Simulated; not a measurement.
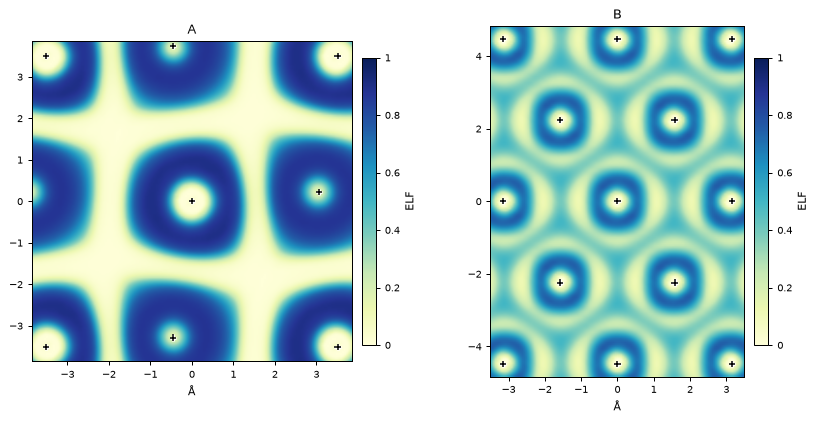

The ELF of 2 systems, each on a plane through atoms (crosses mark nuclei in the plane).

These are results of DFT r2SCAN, scalar-relativistic, plane waves, PAW, not measurements.

System 1: CsCl, the (010) plane of the conventional cell. Space group Cm; changed on purpose from its base cell (atom 1 (Cs) moved by (-0.450, -0.225) A along x and z); not relaxed (largest force 0.7 eV/Å).

```
Cs Cl
1.0
    -7.02000    0.00000    0.00000
     0.00000   -7.02000    0.00000
     3.51000    0.00000    3.51000
Cs Cl
2 2
Direct
  0.53205 0.50000 0.93590
  0.03205 0.00000 0.93590
  0.00000 0.50000 0.00000
  0.50000 0.00000 0.00000
```

System 2: W, the (101̄) plane of the conventional cell. Space group I4/mmm; computed pressure about 2 GPa in this cell.

```
W
1.0
     3.15043    0.00000    0.00022
     0.00000    3.15043   -0.00022
     0.00022   -0.00022    3.18253
W
2
Direct
  0.00000 0.00000 0.00000
  0.50000 0.50000 0.50000
```

### Match each panel to its system.

Panel A is system 1, CsCl: the plane holds Cs and Cl. Cs–Cl (3.07 Å): the ELF is about 0.10 at the midpoint; an ionic contact with no shared pair. Panel B is system 2, W: the plane holds W. W–W (2.74 Å): the ELF is about 0.40 at the midpoint.

Wall-clock times: r2SCAN single point (2 atoms), 19 s on one thread of Intel Xeon Platinum 8259CL (Skylake/Cascade Lake); r2SCAN cell relaxation, 22 s on 4 threads of AMD EPYC 7R43 (Zen 3). The times give a sense of scale, and aren't a controlled comparison. The hosts were shared with other jobs. The program was a development build.
